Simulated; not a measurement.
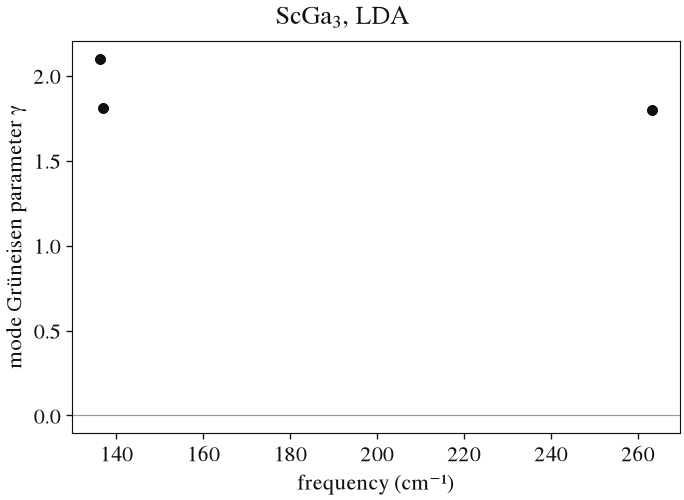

The plot gives the computed mode Grüneisen parameters against frequency for ScGa₃, space group Pm-3m (No. 221).

Starting cell:
```xyz
4
Lattice="3.9991 0.0000 0.0000 0.0000 3.9991 0.0000 0.0000 0.0000 3.9991" Properties=species:S:1:pos:R:3 pbc="T T T"
Sc    0.0000    0.0000    0.0000
Ga    0.0000    1.9995    1.9995
Ga    1.9995    0.0000    1.9995
Ga    1.9995    1.9995    0.0000
```

How it was computed, with an electronic-structure code: mode Grüneisen parameters, minus d ln(frequency) over d ln(volume), from cells at 0.98 and 1.02 times the rest volume with shape and atoms relaxed, modes matched by rank; plane waves with PAW datasets, Γ-centred k mesh. Level: LDA, no spin polarisation.

| setting | value |
| --- | --- |
| wave cutoff | 420 eV |
| k mesh | 10×10×10 |
| occupations | Fermi–Dirac |
| smearing width | 0.15 eV |
| phonon method | linear response |
| q mesh | 1×1×1 |

**What range do the mode Grüneisen parameters cover, and does any mode soften under pressure?**

They run from 1.80 to 2.10; none is negative, so every mode shown stiffens under compression.

Note: metal sensitive to the k mesh.

Wall time of the runs: LDA single point (2 runs, 4 atoms), 5.2 to 5.6 s each; LDA cell relaxation (4 atoms), 25 s; LDA phonon run (3 runs), 2.5 to 3 min each. They ran on one thread of Arm Neoverse V2. This isn't a like-for-like benchmark. The hosts were shared with other jobs. The program was a development build.
